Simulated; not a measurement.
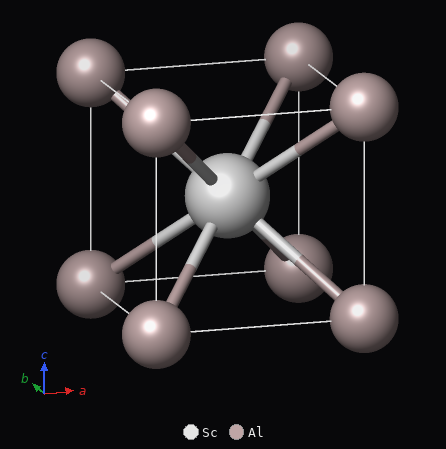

The image is a ball-and-stick drawing of a crystal, viewed slightly off an axis. Thin lines show the conventional unit cell, with boundary atoms drawn in all their periodic places.

Cell parameters: a = 3.378 Å, b = 3.378 Å, c = 3.378 Å, α = 90.00°, β = 90.00°, γ = 90.00°.

The composition is ScAl.

Q: Which of the 230 space groups is it?

A: Pm-3m (No. 221), with Sc on 1b and Al on 1a.

Q: Which prototype does it follow?

A: Caesium chloride (CsCl, B2) type.

Q: Describe the environment of the Sc atoms.

A: Each Sc has eight Al in a cubic arrangement at about 2.9 Å.

Q: What kind of network do the bonds form?

A: The bonds build a three-dimensional framework.

The model was built from a structure listed in the Materials Project. The cell was then strained or its atoms displaced on purpose. It was run through an electronic-structure code as a DFT input.

A run of the PBEsol single point behind this (2 atoms in its input) took 1.9 s of wall time on one thread of Arm Neoverse V2, with a peak memory of 0.31 GiB. The host was shared, and the program was a development build.
